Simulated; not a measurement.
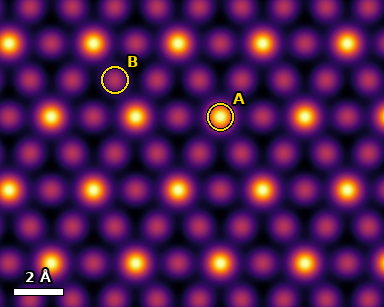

Integrated-DPC-like image of Fe2GeO4 (Fd-3m, No. 227) along [111]. Simulated as the projected potential of neutral atoms (B = 0.5 Å²) blurred by a 0.68 Å probe, the thin-sample limit of integrated differential phase contrast. The display is stretched by a gamma of 0.8; percentages refer to the linear signal. Atomic positions: coordinates from a relaxation (final pressure about 5 GPa) with the program, DFT, PAW plane waves, pbe+U.

Space group Fd-3m:1 (No. 227). a = 8.499 Å, b = 8.499 Å, c = 8.499 Å, α = 90.00°, β = 90.00°, γ = 90.00°
| atom | site | symmetry | x | y | z |
| --- | --- | --- | --- | --- | --- |
| Ge | 8b | -43m | 0.2500 | 0.2500 | 0.7500 |
| Fe | 16c | .-3m | 0.1250 | 0.6250 | 0.6250 |
| O | 32e | .3m | 0.3716 | 0.3716 | 0.8716 |

> Name the elements in each circled column.

A: 2 Ge + Fe + 2 O (2 Ge, 1 Fe and 2 O per 14.72 Å along the beam; the brightest kind). B: Fe + 2 O (1 Fe and 2 O per 14.72 Å along the beam; about 40 % of the brightest peak). Brightness is counted from the darkest point of the image.

The run behind this (14 atoms in its input) took 2 min of wall time on 2 threads of Arm Neoverse V1, with a peak memory of 1.1 GiB. Command: `dft run input.yaml --threads 2 --pin off --max-ram 4096MiB --backend cpu --events-out ev --progress --plain --runs-dir out`. The host was shared with other jobs. The program was a development build.
